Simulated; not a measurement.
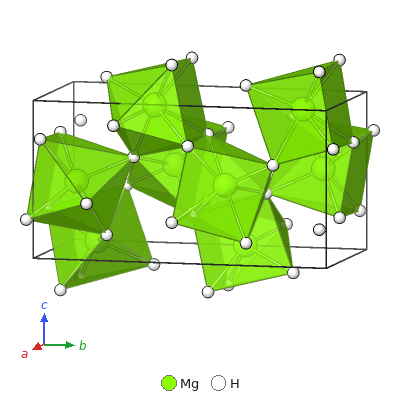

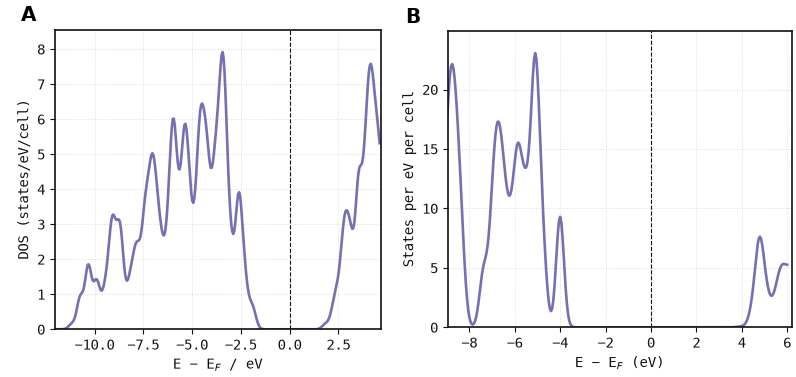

The first picture shows a structure, the second two computed total densities of states of different materials (energies from the Fermi level, put mid-gap where there is a gap; curves built from the levels of the k mesh are broadened by Gaussians of 0.3 to 0.4 eV). The structure was calculated with DFT, PBE0, plane waves, PAW, no spin polarisation.

> Which plot belongs to the structure shown?

A. The structure is MgH₂, space group Pbca (No. 61), 24 atoms in the cell, and the calculation gives a gap of 3.7 eV. The other plot: B is BaZnCO₃F₂, space group P6_3/m, 16 atoms in the cell (PBE0, gap 7.9 eV).

Run times: of two timed runs behind this (PBE0 single point), the shorter took 63 s of wall time and the longer 3 min, on one NVIDIA H100 GPU, with 2 to 4 threads of AMD EPYC 7R13 (Zen 3). Shared hosts; development build.
